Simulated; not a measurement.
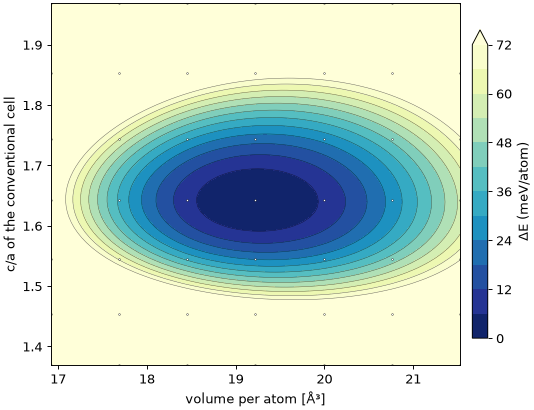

ZnS (P6_3mc, No. 186; 4 atoms in the cell). 
- The energy is mapped over volume and the cell's shape.
- First axis: volume per atom. Second axis: c/a of the conventional cell.
- Nothing is relaxed (fractional coordinates fixed).
- The grid has 7 × 7 points.
- Points are written as (first, second).
- Energies are in meV/atom, from the lowest grid point.
- Level of theory: DFT PBEsol, scalar-relativistic, plane waves, PAW. Settings: cutoff 520 eV, k-mesh 9×9×6 in the order of the run's cell vectors, gaussian smearing 0.05 eV, no spin polarisation.

Drawn: filled contours, dots at the grid points, one colour for all values above the top of the scale. Between grid points the surface is interpolated.

Where is the minimum, and how stiff is the well along each coordinate?

Answer. The interpolated minimum is at volume per atom ≈ 19.22 Å³, c/a of the conventional cell ≈ 1.642. The curvatures there are about 0.1 eV/(Å³)² and 18 eV, with a cross term of about 0 eV/Å³ (per cell of 4 atoms). Round the minimum the two coordinates are nearly uncoupled.

Run time: the run behind this (4 atoms in its input) needed 16 min of wall time on one thread of Arm Neoverse N1. Launch command: `dft run input.yaml --threads 1 --pin off --max-ram 2048MiB --backend cpu --events-out ev --progress --plain --runs-dir out`. The host was shared, so the time is rough. The program was a development build.
